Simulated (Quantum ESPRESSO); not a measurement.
## A series of single points on AgCl

System: AgCl (2 atoms in the cell).
Method: Kohn-Sham DFT of a periodic cell, r2SCAN, SG15 PBE 1.2, no spin polarisation (Quantum ESPRESSO 7.5).

The 7 runs differ only in the geometry, by an even scaling of the cell at fixed fractional positions. The structure derives from an entry of the Crystallography Open Database.

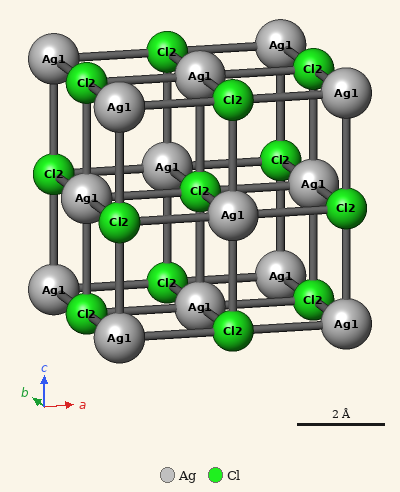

Figure 1. The structure of run 4 (ball-and-stick view of the cell 4 times as large as that of the calculation, set on its symmetry axes, seen slightly off an axis; atoms are numbered from 1 in the order of the input). An atom can appear more than once, as a periodic image.

## Input of run 4
```
&CONTROL
  calculation = 'scf'
  prefix = 'pwscf'
  outdir = './tmp'
  pseudo_dir = './pseudo'
  tstress = .true.
  disk_io = 'nowf'
/
&SYSTEM
  ibrav = 0
  nat = 2
  ntyp = 2
  ecutwfc = 70
  nbnd = 20
  input_dft = 'r2scan'
  occupations = 'smearing'
  smearing = 'fd'
  degauss = 0.00367493
  nosym = .true.
  nr1 = 40
  nr2 = 40
  nr3 = 40
/
&ELECTRONS
  conv_thr = 1d-08
  electron_maxstep = 120
  mixing_beta = 0.5
/
ATOMIC_SPECIES
Ag   107.8682 Ag_ONCV_PBE-1.2.upf
Cl    35.4500 Cl_ONCV_PBE-1.2.upf
CELL_PARAMETERS angstrom
   0.0000000000    2.7350000000    2.7350000000
   2.7350000000    0.0000000000    2.7350000000
   2.7350000000    2.7350000000    0.0000000000
ATOMIC_POSITIONS crystal
Ag     0.0000000000    0.0000000000    0.0000000000
Cl     0.5000000000    0.5000000000    0.5000000000
K_POINTS automatic
6 6 6 0 0 0
```

Command:
```bash
OMP_NUM_THREADS=1 mpirun -n 4 pw.x -nk 4 -in pw.in > pw.out
```

Run 6 differs from it as follows:
```diff
-   0.0000000000    2.7350000000    2.7350000000
-   2.7350000000    0.0000000000    2.7350000000
-   2.7350000000    2.7350000000    0.0000000000
+   0.0000000000    2.7709909694    2.7709909694
+   2.7709909694    0.0000000000    2.7709909694
+   2.7709909694    2.7709909694    0.0000000000
```

## Results, with one run withheld

```csv
run,volume per atom (Å³),"free energy per atom, from the lowest run given (meV)",pressure (GPa),gap on the mesh (eV)
1,19.231,40.13,6.88,1.41
2,19.640,24.67,5.20,1.40
3,20.049,13.28,3.69,1.40
4,20.458,5.49,2.36,1.40
5,20.868,0.92,1.18,1.40
6,21.277,?,?,?
7,21.686,0.00,−0.80,1.40
```

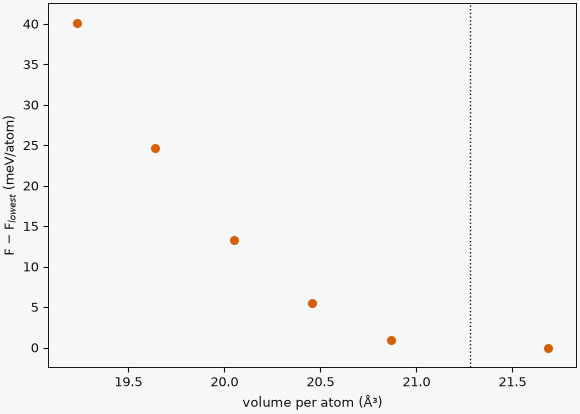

Figure 2. Free energy per atom of the runs given; the dotted line marks run 6.

Estimate the energy of run 6 from the others.

A cubic polynomial in V^(−2/3) (the Birch–Murnaghan form), fitted to the 6 runs given, misses them by at most 0.01 meV per atom. With x = V^(−2/3) − 0.13440 Å⁻², it reads F = 8.1818 + 4107.1 x + 4.7664e+05 x² + 2.0709e+06 x³ (meV per atom). At run 6 it gives −0.81 meV per atom, and the run itself gives −0.81. The slope of the fit gives a pressure −dF/dV of 0.16 GPa there, and the run prints 0.14 GPa. The fit has its minimum at 21.344 Å³ per atom, where V d²F/dV² gives 50.6 GPa: the bulk modulus at this level, since symmetry fixes the shape and the positions.

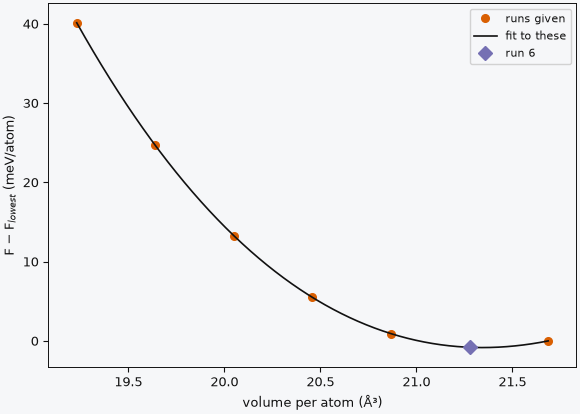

Figure 3. The fit and the withheld run.

## Some lines of the output (run 6)
```
[...]
     total energy              =    -317.96405275 Ry
     total energy              =    -317.96497579 Ry
     total energy              =    -317.96504733 Ry
     total energy              =    -317.96505842 Ry
     total energy              =    -317.96506309 Ry
     total energy              =    -317.96506352 Ry
     total energy              =    -317.96506363 Ry
     total energy              =    -317.96506365 Ry
     total energy              =    -317.96506366 Ry
     the Fermi energy is     8.7369 ev
!    total energy              =    -317.96506366 Ry
     The total energy is F=E-TS. E is the sum of the following terms:
     Computing stress (Cartesian axis) and pressure
          total   stress  (Ry/bohr**3)                   (kbar)     P=        1.37
```

Notes: Further notes kept with the run: potentials made for another functional; this file of Cl or I parts from the other sets. Points of doubt noted for this run: potentials made for another functional; this file of cl or i parts from the other sets.

Time and hardware: 7 timed runs behind this (r2SCAN single point; inputs of 2 atoms) took 75 to 95 s of wall time each (median 87 s), on 4 MPI ranks of Arm Neoverse V2. The hosts were shared with other jobs.
